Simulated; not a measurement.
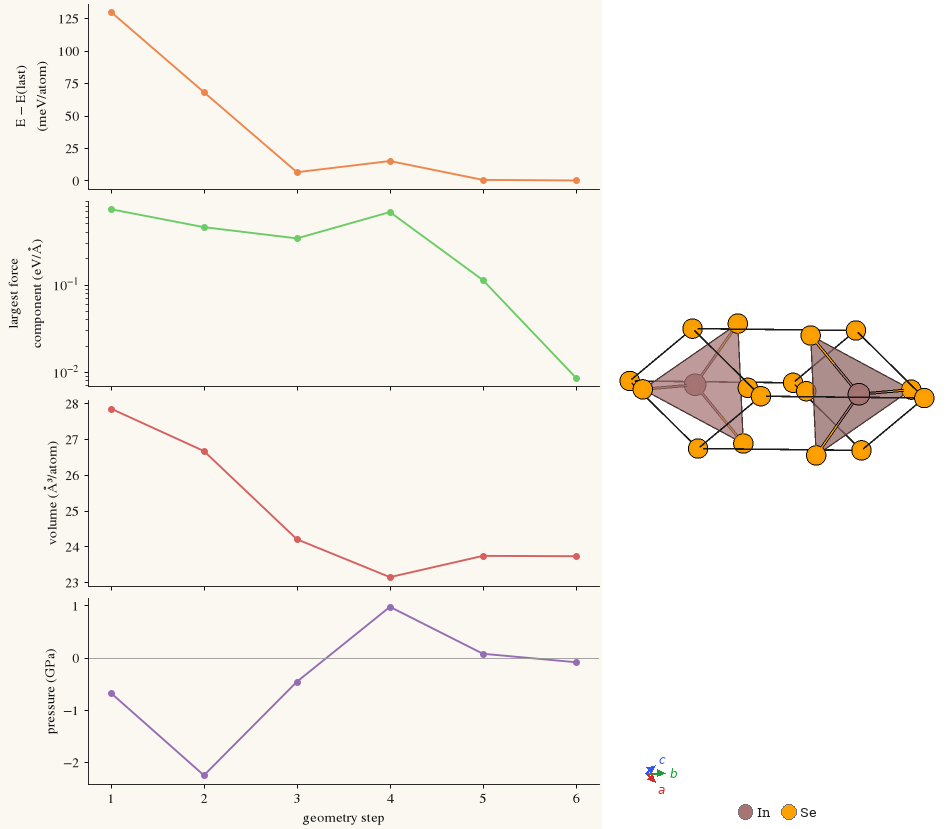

Beside the plot: the structure at the start.

History of a geometry optimisation. The run: In2Se3 (R-3m, 5 atoms in the cell), by the program, DFT PBEsol, scalar-relativistic, plane waves, PAW; cutoff 420 eV, 6×6×6 k-mesh, Gaussian smearing of 0.1 eV. Atoms and cell relax. A closing SCF on a freshly chosen basis isn't drawn.

The optimisation met its thresholds at geometry 6, counting the start as the first. The energy fell by about 130 meV/atom from the first step to the last. Step 4 went uphill and was rejected by the line search. The largest force component goes from about 0.73 eV/Å at the start to 9 × 10⁻³ eV/Å at the end. The volume shrinks from 27.9 to 23.7 Å³ per atom (−15 %), overshooting to 23.1 at step 4, as the pressure goes from −0.68 GPa to about 0 GPa.

A run of the PBEsol cell relaxation behind this (5 atoms in its input) took 86 s of wall time on one thread of Arm Neoverse V2, with a peak memory of 0.49 GiB. The host was shared, and the program was a development build.
